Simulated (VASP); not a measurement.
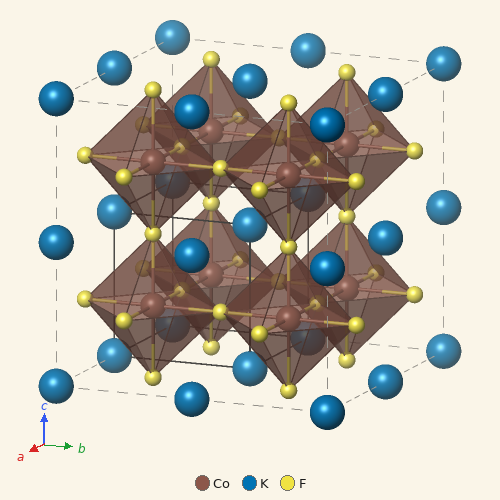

Polyhedra are drawn about Co (bonds: Co–F below 2.3 Å); other atoms are plain spheres.

KCoF3 (space group Pm-3m, No. 221). Coordinates: an entry of the Crystallography Open Database, as set up for an electronic-structure calculation.

Question: What figure surrounds each Co atom, and what does it share with the other drawn polyhedra?

Answer: Co: CoF6 octahedron, sharing corners with six neighbours.

Question: What is the connectivity of the polyhedra: isolated, groups, chains, layers or framework?

Answer: They form a three-dimensional framework of corner-sharing octahedra.

Question: How far apart are the centres of linked polyhedra?

Answer: Centre to centre across a shared corner: 4.07 Å.

The PBE single point behind this (5 atoms in its input) took 78 s of wall time on one MPI rank of Intel Xeon Platinum 8488C (Sapphire Rapids). The command was `mpirun -np 1 vasp_std > vasp.out`. The host was shared, so the time is rough.
